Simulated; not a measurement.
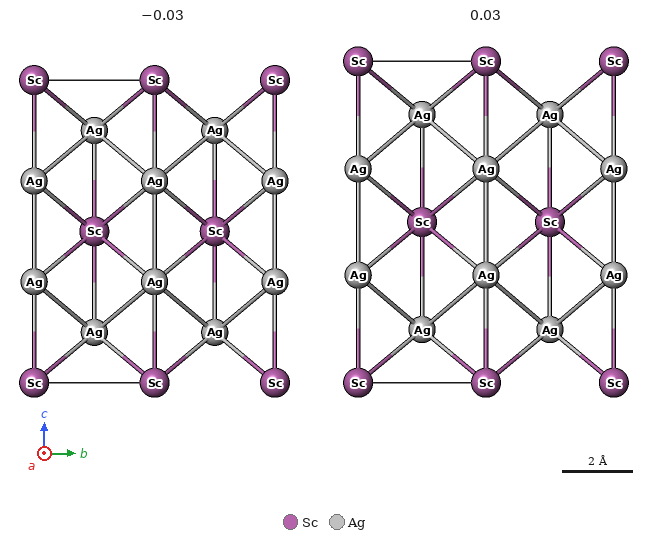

Solid ScAg2 (set up in I4/mmm), under equal strain along all axes (cell held, atoms relaxed), with energies (extrapolated to zero smearing) counted from the relaxed crystal, which is the row at zero. The picture shows the first and the last member. Style: ball-and-stick. Shown: the cell of the calculation, repeated 1 × 2 × 1 with one cell outlined, along the a axis.

Computed with an electronic-structure code: DFT PBE, scalar-relativistic, plane waves, PAW. Settings: plane-wave cutoff 420 eV; k-point mesh 10 × 10 × 4; occupations gaussian; smearing width 0.1 eV; no spin polarisation; atoms relaxed in a fixed cell; force threshold 0.008 eV/Å.

```tsv
strain	energy (meV/atom)	a (Å)	c (Å)
−0.03	48.04	3.461	8.697
−0.02	20.48	3.497	8.787
−0.01	4.90	3.533	8.876
0.0	0.00	3.568	8.966
0.01	?	?	?
0.02	17.55	3.640	9.145
0.03	37.94	3.675	9.235
```

One row is withheld. What does the calculation give there?

Answer. A parabola through three neighbouring rows (0.0, 0.02, 0.03) gives, with Lagrange weights, (0.3333)(0.00) + (1.0000)(17.55) + (−0.3333)(37.94) = 4.90 meV/atom. The calculation gives 4.58 meV/atom (a = 3.604 Å, c = 9.056 Å). The estimate is 0.32 meV/atom too high. From the first member to the last: Ag–Sc 2.901 → 3.090 Å, Ag–Ag 2.846 → 3.032 Å, Ag–Sc 2.844 → 3.015 Å.

The whole series:

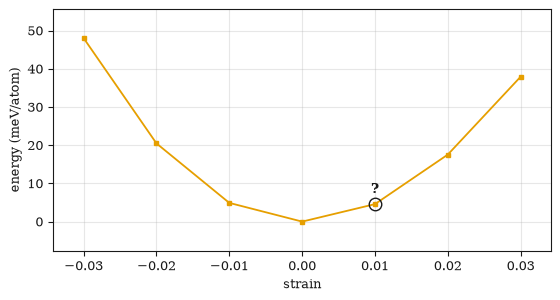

Wall time of the runs with 6 atoms in the input, where recorded: PBE single point, 12 s; PBE relaxation (6 runs), 71 s to 1.8 min each. They ran on one thread (processor not recorded). Launch command of the longest: `dft run input.yaml --threads 1 --pin off --max-ram 1331MiB --backend cpu --events-out ev --progress --plain --runs-dir out`. This isn't a like-for-like benchmark. The program was a development build.
